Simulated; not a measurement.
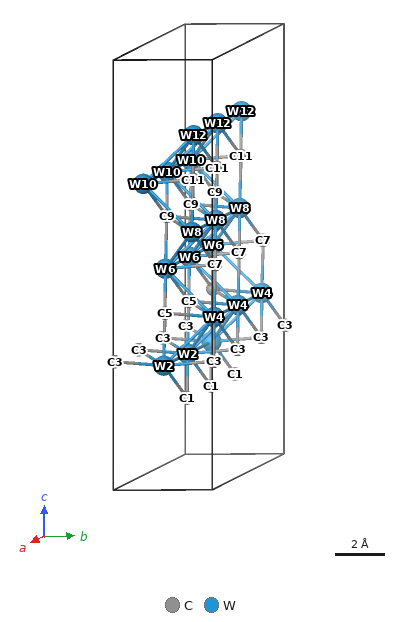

**Figure 1.** The input geometry (ball-and-stick view of the 3 × 1 repeat of the cell, with the vacuum cut short, seen slightly off an axis; atoms are numbered from 1 in the order of the input). An atom can appear more than once, as a periodic image.

## Single-point calculation, with input and output: WC

- system: WC (slab, 12 atoms in the cell)
- method: DFT PBE, scalar-relativistic, plane waves, PAW, no spin polarisation

The structure derives from an entry of the Crystallography Open Database. It belongs to a series of runs on one base structure; here: (1 0 1) slab cut from the bulk. Figures and captions count atoms from 1; the log counts them from 0 in places.

What the program printed
```
Warning: crystal.symmetry: narrowed to the stabiliser of the k-point mesh — unitary ops 2 → 1; excluded 1 operation that carries a point of the 13×9×1 mesh (shift [0, 0, 0]) off the mesh (the run samples exactly the mesh kpoints.mp_grid names, as under crystal.symmetry.detect: false, and its converged state has the mesh's symmetry, not the crystal's; ε∞, the Born charges and the force constants of a linear response (`dielectric:` by the response, `phonons.method: dfpt`) are averaged over those of the crystal's operations that the state keeps within a tolerance, where `mesh_tensors`, `unaveraged_element` or `gamma_mean_max_change_ev_ang2` stands beside them; a row that `dielectric.field_direction` solves alone is averaged likewise, with nothing beside; a Γ-centred mesh of equal divisions is mapped onto itself by every operation and keeps the whole group, as does a half-shifted one under kpoints.further_shifts: images)
Engine: dft, x86_64-unknown-linux-gnu
Pseudopotentials: kind: paw
Pseudopotential: C, paw, valence charge 4, recommended cutoff 420 eV (normal), C.paw
Pseudopotential: W, paw, valence charge 14, recommended cutoff 420 eV (normal), W.paw
Functional definition: PBE
  parameter kappa = 0.804
  parameter beta = 0.06672455060314922
  exchange = pbe_x(kappa = kappa, mu = beta*pi^2/3)
  correlation = pbe_c(beta = beta)
Crystal: 12 atoms, lattice volume = 289.718 Å³
Basis set: ecut = 420 eV, 5631 PW (Γ), exchange–correlation on 40×60×360 points (8 copies of the dense FFT grid, shifted against one another)
Bands: 66, of which v1, the nominal top of the filled ones, is band 54 counted from 1 (53 counted from 0)
Symmetry: 1 space group operations
k-points: 59 of 117 (time reversal used)
Non-local potential: C, projectors of the file, l = 0: 2, l = 1: 2, l = 2: 1
Non-local potential: W, projectors of the file, l = 0: 3, l = 1: 2, l = 2: 2, l = 3: 1
PAW form: soft (Blöchl's): semilocal exchange-correlation on the pseudo side does not see the compensation charge
PAW one-centre angular grid: C, 110 points (default); XC on 64 Gauss nodes
PAW one-centre angular grid: W, 590 points (default); XC on 64 Gauss nodes
Initial density: superposition of atomic densities (neutral atoms: chi_scale 0, normalization atom), corrected by the library's trained network
Initial wavefunctions: pseudopotential atomic-orbital guess
Functional: x = pbe(κ = 0.804, μ = 0.2195149727645171), c = pbe(β = 0.06672455060314922)
SCF iter   1: F=—  HF=-63806.860204 eV  |F-HF|=—  |Δ(HF+E_count)|=         —  Δρ=8.91e-3  dr2=9.24e-1  ethr=1.77e-3  p=0.144 e·Å  D=8.97e-2 V/Å  ΔV_dip=-2.34 eV  dr2_dipole=1.41e-1  V_vac-E_F(+/−)=4.57/6.91 eV  ⟨swp⟩=9.0  Hψ=20162  notcnv=0
efield: sawtooth ramp at fractional position 0.9800 (placed from the atoms, in the widest stretch of the axis that holds none; the zero of the levels goes with the place), width 0.0400; the density the first Hamiltonian is built on has a dipole p = 0.144 e·Å; the dipole correction subtracts the counter field D = 8.97e-2 V/Å, which shifts the + side's vacuum level by -2.34 eV against the − side's; the planar-averaged density in the ramp window peaks in size at 7.8e-5 e/Å³
preconditioner: auto → LDOS  [metal: Δε(μ)=0.007 eV  Ē_g=7.080 eV  σ=0.100 eV  W_gap=0.04  n_scr=48 (ndim 8)  ℏωp=16.9 eV  f_vac=0.469  D(μ)=7.14/eV (n_scr^D=38)  β→1.0]
SCF iter   2: F=—  HF=-63806.838468 eV  |F-HF|=—  |Δ(HF+E_count)|=   2.17e-2  Δρ=4.06e-3  dr2=7.26e-2  ethr=8.55e-4  p=0.136 e·Å  D=8.52e-2 V/Å  ΔV_dip=-2.22 eV  dr2_dipole=2.34e-2  V_vac-E_F(+/−)=4.46/6.68 eV  ⟨swp⟩=2.0  Hψ=4967  notcnv=0  defer=226
SCF iter   3: F=—  HF=-63806.838078 eV  |F-HF|=—  |Δ(HF+E_count)|=   3.90e-4  Δρ=2.10e-3  dr2=2.05e-2  ethr=6.72e-5  p=0.137 e·Å  D=8.53e-2 V/Å  ΔV_dip=-2.22 eV  dr2_dipole=2.23e-5  V_vac-E_F(+/−)=4.44/6.66 eV  ⟨swp⟩=2.1  Hψ=5431  notcnv=0  defer=226
SCF iter   4: F=—  HF=-63806.835484 eV  |F-HF|=—  |Δ(HF+E_count)|=   2.59e-3  Δρ=3.75e-4  dr2=1.41e-3  ethr=1.90e-5  p=0.137 e·Å  D=8.56e-2 V/Å  ΔV_dip=-2.23 eV  dr2_dipole=6.23e-4  V_vac-E_F(+/−)=4.42/6.65 eV  ⟨swp⟩=2.0  Hψ=5131  notcnv=0  defer=226
SCF iter   5: F=—  HF=-63806.835556 eV  |F-HF|=—  |Δ(HF+E_count)|=   7.14e-5  Δρ=9.82e-5  dr2=7.64e-5  ethr=1.31e-6  p=0.138 e·Å  D=8.60e-2 V/Å  ΔV_dip=-2.24 eV  dr2_dipole=1.86e-5  V_vac-E_F(+/−)=4.40/6.64 eV  ⟨swp⟩=2.5  Hψ=5887  notcnv=0  defer=226
SCF iter   6: F=—  HF=-63806.835614 eV  |F-HF|=—  |Δ(HF+E_count)|=   5.82e-5  Δρ=4.59e-5  dr2=1.17e-5  ethr=7.07e-8  p=0.138 e·Å  D=8.63e-2 V/Å  ΔV_dip=-2.25 eV  dr2_dipole=1.61e-6  V_vac-E_F(+/−)=4.39/6.64 eV  ⟨swp⟩=2.8  Hψ=7412  notcnv=0  defer=126
SCF iter   7: F=—  HF=-63806.835614 eV  |F-HF|=—  |Δ(HF+E_count)|=   2.98e-7  Δρ=1.76e-5  dr2=2.65e-6  ethr=1.08e-8  p=0.138 e·Å  D=8.63e-2 V/Å  ΔV_dip=-2.25 eV  dr2_dipole=2.73e-7  V_vac-E_F(+/−)=4.39/6.64 eV  ⟨swp⟩=2.5  Hψ=6054  notcnv=0  defer=113
SCF iter   8: F=—  HF=-63806.835615 eV  |F-HF|=—  |Δ(HF+E_count)|=   4.98e-7  Δρ=9.03e-6  dr2=7.69e-7  ethr=2.45e-9  p=0.138 e·Å  D=8.64e-2 V/Å  ΔV_dip=-2.25 eV  dr2_dipole=1.17e-7  V_vac-E_F(+/−)=4.39/6.64 eV  ⟨swp⟩=2.1  Hψ=5403  notcnv=0  defer=113
SCF iter   9: F=-63806.835615 eV  HF=-63806.835615 eV  |F-HF|=8.00e-8  |Δ(HF+E_count)|=   8.34e-8  Δρ=2.79e-6  dr2=8.70e-8  ethr=9.26e-11  p=0.138 e·Å  D=8.65e-2 V/Å  ΔV_dip=-2.25 eV  dr2_dipole=2.94e-8  V_vac-E_F(+/−)=4.39/6.64 eV  ⟨swp⟩=21.8  Hψ=39633  notcnv=0
SCF 1 converged in 9 iterations: F = -63806.835615 eV  dr2 = 8.70e-8
  greatest PAW one-centre occupation: 1.000 electrons in one spin orbital (limit 2), on the W atom at site 1 (counted from 0), in its partial waves of l = 0
```

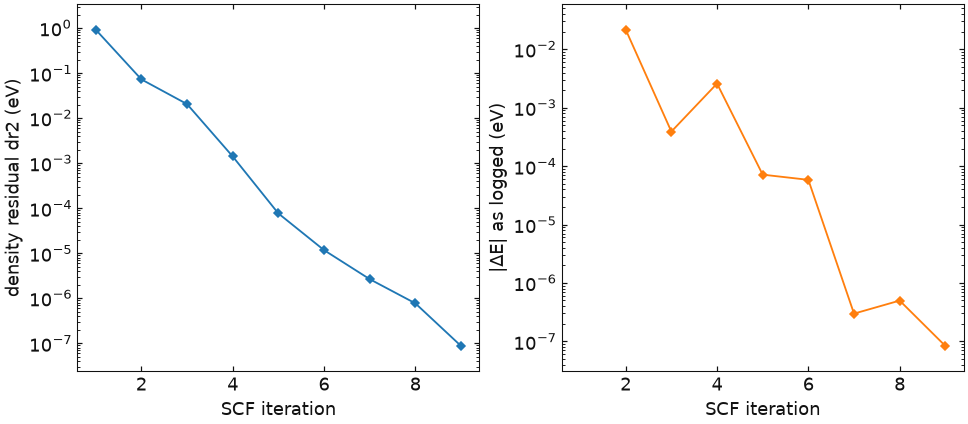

**Figure 2.** Convergence of the self-consistent field: density residual dr2 and size of the energy change against the SCF iteration. The residual falls at every step.

```
WARN: The output density's exchange-correlation potential varies sharply where the density is thin. Do not read a vacuum level from v_tot or v_xc, or from such a field of the output density. On a cell that repeats whose density bears no net charge and no dipole along the vacuum's axis use v_es (v_loc + v_h of the components); under efield.dipole_correction with no amplitude use v_es + v_field, which holds any external_charges[].barrier, or the levels of the report's work_function block, which leave it out; under a non-zero efield.amplitude the vacuum is tilted and has no level; on a cell that repeats and bears such a dipole with no correction it is tilted too, and efield.dipole_correction with no amplitude gives each side of its ramp a level where efield: is served; in a cell that repeats whose density bears a net charge (total_charge, or a fill off its count) it is curved and has none; of a slab under crystal.periodic whose density bears no net charge use v_es, which has a level on each side, short of where the two are joined; of another it falls or rises all the way out and has none; of a slab beside external_charges read slab_vacuum_level instead, which it has where they leave it neutral. The grid or the basis barely resolves most such structure, and the values can differ between equally converged runs; as a rule a tighter scf.convergence.dr2_threshold does not remove it. Where the density itself ripples (under the LDA too) a higher basis.ecutwfc lessens it. The files hold the spikes' plane waves up to the density's cutoff. Files: v_tot_of_output_density and the like, and their columns of v_z.tsv (output.write_potential); v_xc_of_output_density and the like, and their columns of v_comp_z.tsv (output.write_potential_components). Measured: with its Gaussian average of σ = 0.25 Å subtracted twice, the exchange-correlation potential is over 0.1 eV at 22 of the grid points where the equally averaged density (valence and model cores) is under 1e-3 e/Å³, and 0.158 eV at the most among them, at an averaged density of 9.1e-4 e/Å³. The input density's (outcome.potential() and, of a run that writes arrays, v_tot and v_xc) is over 0.1 eV, so measured, at 54 points of its own thin density, 0.158 eV at the most. See output.write_potential in the manual, Limitations
SCF converged after 9 iterations
Free energy (F): -63806.835615 eV
Harris-Foulkes:  -63806.835615 eV  (|F-HF|=8.00e-8)
Internal energy: -63806.799024 eV  (E = F + TS)
E sigma→0 (E₀):  -63806.817319 eV
Entropy (-TS):   -0.036591 eV (-3.049 meV/atom)
Fermi energy:    5.878281 eV
Dipole field:    D = 0.086291 V/Å  (p = 0.138159 e·Å, saw-weighted, corrected)
Work function:   Φ+ = 4.3903 eV   Φ− = 6.6367 eV
Levels:          The Fermi level and band energies are counted from a zero that moves with the ramp; work functions are not
--- Per-component energies (eV) ---
  E_band       = -1925.666087
  E_kinetic    = 3214.399962
  E_local      = -132767.056533  (includes V_loc(G=0)·N_el)
  E_nonlocal   = 158.541176
  E_hartree    = 65019.106641
  E_xc         = -1883.726903
  E_vxc        = -1781.739510  (∫ρ·V_xc dr)
  E_paw        = -51965.098693  (= ΣΔE_a)
  E_vpaw       = -783.895544  (= ΣTr[D̂ρ^β])
  E_aug_tail   = -0.000306  (compensation charges beyond the density's cutoff)
  E_efield     = 0.005961  (sawtooth field / dipole correction)
  E_vefield    = -4.068176  (∫n·V_field dr)
  E_ewald      = 54417.029671
  E_smearing   = -0.036591  (= −TS)
  E_closure    = -0.000000  (closes the sum)
  Σ components = -63806.835615   (vs F -63806.835615, Δ=0.00e0)
--- Forces (eV/Å), atoms counted from 1 ---
  atom   1  C     -0.00169509    -1.25384518     3.33299620
  atom   2  W      0.00219199     1.49383331    -3.49906212
  atom   3  C     -0.00134610    -0.37644434     0.78804296
  atom   4  W      0.00028966     0.47866212    -1.02716353
  atom   5  C      0.00081452    -0.60681056     0.36945522
  atom   6  W      0.00230971     0.40654615    -0.06010426
  atom   7  C     -0.00150037    -0.15807169     0.13649913
  atom   8  W      0.00258005     0.22855651    -0.13201081
  atom   9  C     -0.00337473    -0.28194504     0.24231379
  atom  10  W     -0.00124272     0.34252158     0.35705732
  atom  11  C      0.00048239    -0.33677142     0.85290515
  atom  12  W      0.00049229     0.06368006    -1.36083023
  max |Σ_I F_I| component: 9.88e-5 eV/Å
--- Stress (GPa, compression-positive) ---
       -4.596751       0.005621       0.000366
        0.005621      -4.375146       1.361331
        0.000366       1.361331      -4.725988
  P = ⅓ Tr σ = -4.5660 GPa (-45.660 kbar)
--- Band table (eV; the first three rows and the last of 59) ---
  k-point 0: bands = ["-68.4710", "-68.3691", "-68.2440", "-68.0649", "-68.0198", "-67.9266", "-32.9230", "-32.8759", "-32.7402", "-32.6806", "-32.5780", "-32.5604", "-32.4656", "-32.4271", "-32.4222", "-32.2874", "-32.2857", "-32.2696", "-32.2670", "-32.0929", "-32.0850", "-32.0840", "-32.0317", "-31.8586", "-8.3023", "-7.4409", "-6.3594", "-5.6030", "-5.2202", "-3.2468", "-0.7364", "-0.4872", "-0.0113", "0.6699", "1.3624", "1.6788", "1.6906", "1.8542", "1.9522", "2.1564", "2.2908", "2.3029", "2.6344", "2.9338", "2.9777", "3.3658", "3.3942", "4.1911", "4.3920", "4.9010", "5.0504", "5.3100", "5.7044", "5.7064", "6.0991", "6.5057", "6.8380", "7.3118", "7.8338", "7.8615", "8.3956", "8.6709", "8.8089", "9.0917", "9.3952", "9.6364"]
  k-point 1: bands = ["-68.4704", "-68.3691", "-68.2442", "-68.0635", "-68.0208", "-67.9271", "-32.9439", "-32.8740", "-32.7483", "-32.6899", "-32.5815", "-32.5661", "-32.4671", "-32.4319", "-32.4173", "-32.2864", "-32.2772", "-32.2676", "-32.2658", "-32.0905", "-32.0891", "-32.0733", "-32.0261", "-31.8571", "-8.1552", "-7.3093", "-6.2504", "-5.5287", "-5.1557", "-3.2803", "-0.8751", "-0.5846", "-0.1069", "0.4512", "1.0830", "1.7168", "1.7904", "1.9277", "2.0096", "2.2678", "2.4087", "2.4721", "2.7226", "2.9302", "3.0766", "3.4577", "3.4917", "4.0723", "4.3850", "4.8379", "4.9939", "5.3038", "5.6898", "5.7726", "6.1551", "6.3916", "6.7873", "7.2603", "7.6159", "7.7460", "8.3466", "8.4524", "8.6770", "9.0347", "9.5833", "9.5870"]
  k-point 2: bands = ["-68.4689", "-68.3692", "-68.2445", "-68.0596", "-68.0238", "-67.9285", "-32.9842", "-32.8820", "-32.7693", "-32.7056", "-32.6040", "-32.5719", "-32.4666", "-32.4431", "-32.4061", "-32.2863", "-32.2730", "-32.2613", "-32.2490", "-32.1028", "-32.0751", "-32.0499", "-32.0156", "-31.8533", "-7.7338", "-6.9337", "-5.9510", "-5.3681", "-5.0082", "-3.3833", "-1.1495", "-0.9645", "-0.3070", "0.1069", "0.7034", "1.5905", "1.9071", "2.0882", "2.1107", "2.5062", "2.7075", "2.7215", "2.9662", "3.0427", "3.3549", "3.5446", "3.8289", "3.9451", "4.2437", "4.6661", "4.7480", "5.2756", "5.6698", "5.8629", "6.1085", "6.1325", "6.7208", "6.9854", "7.2963", "7.6724", "8.0631", "8.1426", "8.5953", "8.8445", "9.3561", "9.5646"]
  k-point 58: bands = ["-68.4420", "-68.3428", "-68.2185", "-68.0264", "-68.0029", "-67.9043", "-33.0148", "-32.9003", "-32.8714", "-32.7916", "-32.7088", "-32.6903", "-32.6452", "-32.6143", "-32.5328", "-32.4754", "-32.4507", "-32.3937", "-32.3820", "-32.2743", "-32.2145", "-32.1955", "-32.1680", "-31.9988", "-5.5640", "-5.4077", "-5.2769", "-5.1239", "-4.5643", "-2.8142", "-1.2015", "-0.8864", "-0.7166", "-0.3833", "-0.0571", "0.3951", "1.0291", "1.2701", "1.7165", "1.8805", "2.0490", "2.4803", "2.6494", "2.7928", "3.2406", "3.7301", "4.0504", "4.2229", "4.4380", "4.7112", "5.0766", "5.3132", "5.6340", "5.8245", "6.4415", "6.8176", "7.4214", "7.6721", "8.1829", "8.5431", "8.7125", "9.4558", "9.7500", "9.8957", "9.9726", "10.3152"]
```

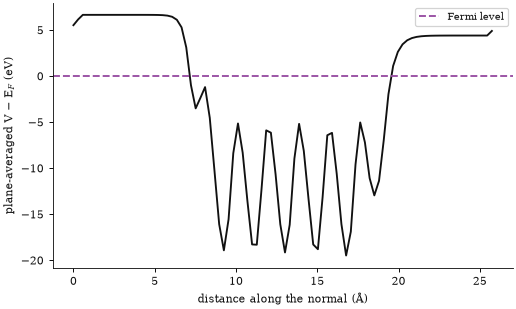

**Figure 3.** Plane average of the electrostatic potential energy of an electron across the cell, from the Fermi level. The vacuum level lies 4.39 eV above the Fermi level on the upper side and 6.64 eV on the lower.

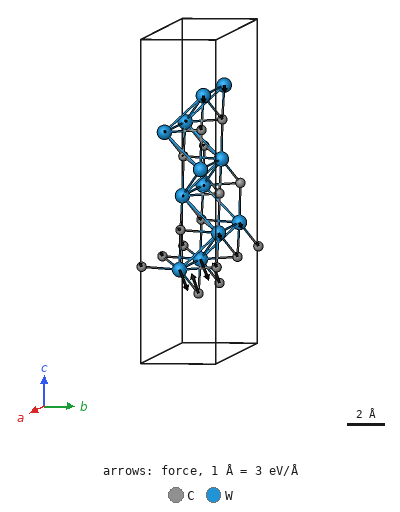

**Figure 4.** Forces on the atoms as black arrows (ball-and-stick view of the 2 × 1 repeat of the cell, with the vacuum cut short, seen slightly off an axis); the smallest are left out. The largest act on W2 (3.80 eV/Å); C1 (3.56 eV/Å); W12 (1.36 eV/Å). Atoms are counted from 1 in the order of the input and aren't labelled in the picture. The geometry is not a stationary point of this energy.

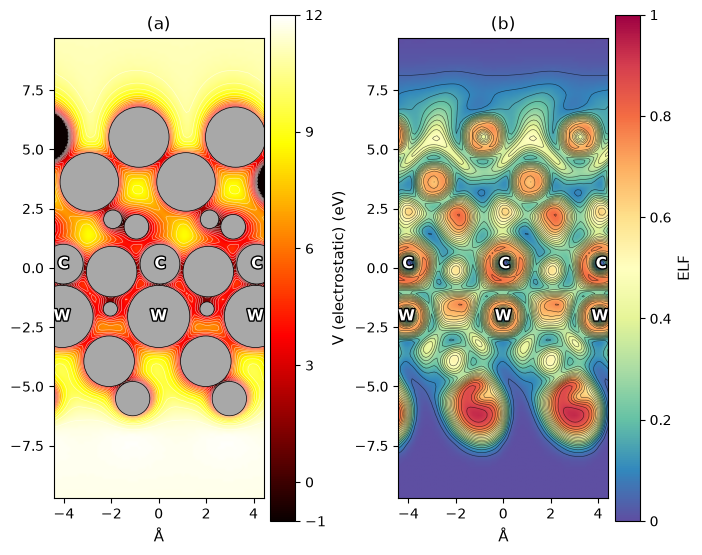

**Figure 5.** (a) electrostatic potential (local pseudopotential plus Hartree) felt by an electron; (b) electron localisation function on the (100) plane of the calculation cell, a cut from vacuum to vacuum. Grey discs, where drawn, cover atomic cores. Atoms in the plane: W and C. W–C (2.21 Å): the ELF is about 0.30 at the midpoint. The strong features right at W lie inside the PAW spheres (semicore, d or f shells) and say nothing about bonding. The fields are those of the smooth PAW valence density.

This output came from the following input.

The input
```yaml
crystal:
  lattice:
    - [2.9217716517, 0.0, 0.0]
    - [-1.4608858259, 3.8089897978, 0.0]
    - [0.0, 0.0, 26.0327284771]
  atoms:
    - { symbol: C, position: [0.2867750219, 0.5735500439, 0.2880988832] }
    - { symbol: W, position: [0.7206501317, 0.4413002634, 0.3486420594] }
    - { symbol: C, position: [0.0074251536, 0.0148503073, 0.3607506947] }
    - { symbol: W, position: [0.4413002634, 0.8826005268, 0.4212938709] }
    - { symbol: C, position: [0.7280752853, 0.4561505707, 0.4334025061] }
    - { symbol: W, position: [0.1619503951, 0.3239007902, 0.4939456824] }
    - { symbol: C, position: [0.448725417, 0.8974508341, 0.5060543176] }
    - { symbol: W, position: [0.8826005268, 0.7652010536, 0.5665974939] }
    - { symbol: C, position: [0.1693755487, 0.3387510975, 0.5787061291] }
    - { symbol: W, position: [0.6032506585, 0.206501317, 0.6392493053] }
    - { symbol: C, position: [0.8900256804, 0.7800513609, 0.6513579406] }
    - { symbol: W, position: [0.3239007902, 0.6478015803, 0.7119011168] }
basis:
  ecutwfc: 420
kpoints:
  mp_grid: { grid: [13, 9, 1] }
hamiltonian:
  xc: pbe
scf:
  occupations: { method: gaussian, width: 0.1 }
output:
  forces: true
  stress: true
  eigenvalues: true
  write_density: true
  write_potential: true
  elf: true
  volumetric_format: npy
efield:
  axis: 3
  dipole_correction: true
  ramp_width: 0.04
```

Run as:
```bash
dft run input.yaml --threads 1 --pin off --max-ram 2560MiB --backend cpu --events-out ev --progress --plain --runs-dir out
```

Key numbers

- outcome: converged
- electrons treated: 108
- free energy: −63806.8356 eV
- work function, top face: 4.39 eV
- work function, bottom face: 6.64 eV
- Fermi energy: 5.878 eV
- gap on the k-point mesh: none (metallic)
- work function (upper face): 4.39 eV
- largest force (length of the vector): 3.805 eV/Å
- hardware: 1 thread of Intel Xeon (Granite Rapids), 16 GiB of memory available, shared host
- wall time: 73 s
- peak memory: 1 GiB

Notes

Warnings of the run: the k-point mesh lowers the symmetry that the run can use; the exchange-correlation potential is rough where the density is thin. Spin–orbit coupling is left out, which matters for W.
